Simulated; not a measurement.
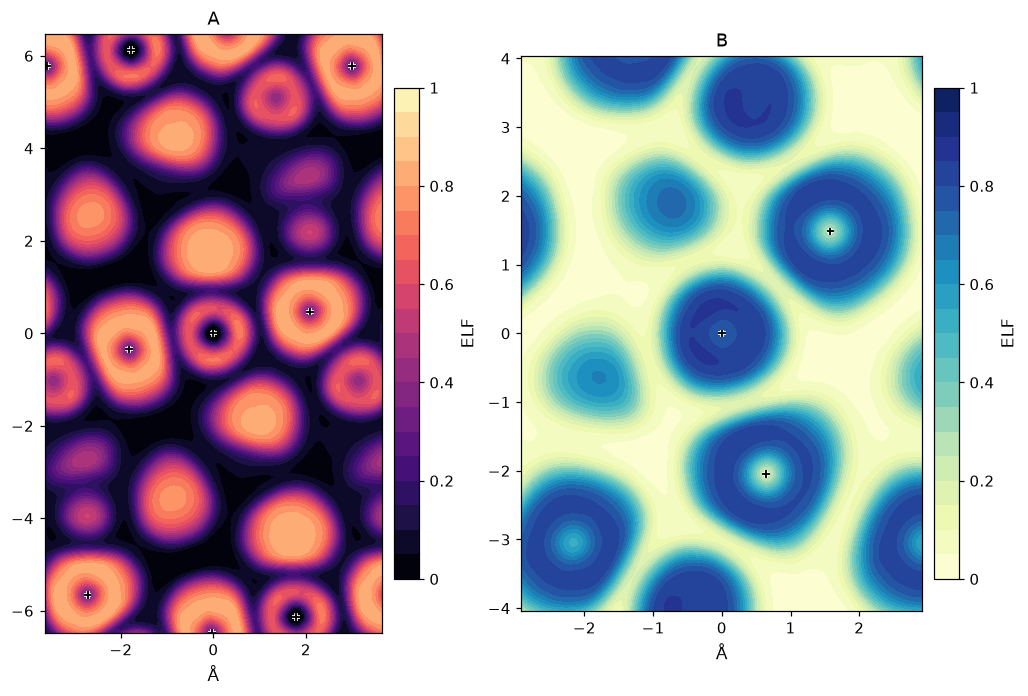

The electron localisation function of 2 systems, each on a plane through atoms (crosses mark nuclei in the plane).

Method: Kohn-Sham DFT of a periodic cell, PBE with D4, built-in PAW.

System 1: HfO₂, the (011) plane of the conventional cell. Space group P2₁/c.

```
CELL_PARAMETERS angstrom
5.13089 0.00000 -0.00862
0.00000 5.19999 0.00000
-0.86961 0.00000 5.24211
ATOMIC_POSITIONS crystal
Hf 0.27629 0.45762 0.70831
Hf 0.72371 0.95762 0.79169
Hf 0.72371 0.54238 0.29169
Hf 0.27629 0.04238 0.20831
O 0.06983 0.16617 0.84367
O 0.93017 0.66617 0.65633
O 0.93017 0.83383 0.15633
O 0.06983 0.33383 0.34367
O 0.44768 0.74214 0.97847
O 0.55232 0.24214 0.52153
O 0.55232 0.25786 0.02153
O 0.44768 0.75786 0.47847
```

System 2: TiO₂, the (110) plane of the conventional cell. Space group C2/m; a cell that goes back to a database of computed crystals (as listed there, or changed since), not necessarily the ambient phase.

```
Ti O
1.0
    12.20432    0.00000   -0.01454
     0.00000    3.73225    0.00000
    -1.91969    0.00000    6.31012
Ti O
8 16
Direct
  0.39946 0.50000 0.28986
  0.89946 0.00000 0.28986
  0.19360 0.00000 0.28094
  0.69360 0.50000 0.28094
  0.10054 0.00000 0.71014
  0.60054 0.50000 0.71014
  0.30640 0.50000 0.71906
  0.80640 0.00000 0.71906
  0.36145 0.00000 0.29339
  0.86145 0.50000 0.29339
  0.26476 0.00000 0.65485
  0.76476 0.50000 0.65485
  0.36808 0.50000 0.99701
  0.86808 0.00000 0.99701
  0.23524 0.50000 0.34515
  0.73524 0.00000 0.34515
  0.44167 0.50000 0.62964
  0.94167 0.00000 0.62964
  0.13192 0.00000 0.00299
  0.63192 0.50000 0.00299
  0.13855 0.50000 0.70661
  0.63855 0.00000 0.70661
  0.05833 0.00000 0.37036
  0.55833 0.50000 0.37036
```

> Which map belongs to which system?

Panel A is system 2, TiO₂: the plane holds Ti and O. Ti–O (1.86 Å): the ELF peaks at about 0.85 in the valence shell of O, 0.6 Å from its nucleus, and is about 0.25 at the midpoint (no shared electron pair shows on this line). Panel B is system 1, HfO₂: the plane holds Hf and O. Hf–O (2.17 Å): the ELF peaks at about 0.85 in the valence shell of O, 0.6 Å from its nucleus, and drops to about 0.15 between the two atoms: no localised pair shows between them.

Cost: of two timed runs behind this (PBE+D4 cell relaxation; inputs of 12 atoms), the shorter needed 2 min of wall time and the longer 4.7 min, on 4 threads of Intel Xeon at 2.5 GHz (Skylake/Cascade Lake). Launch command: `dft run input.yaml --threads 4 --pin off --max-ram 11264MiB --backend cpu --events-out ev --progress --plain --runs-dir out`. The hosts were shared with other jobs. The program was a development build.
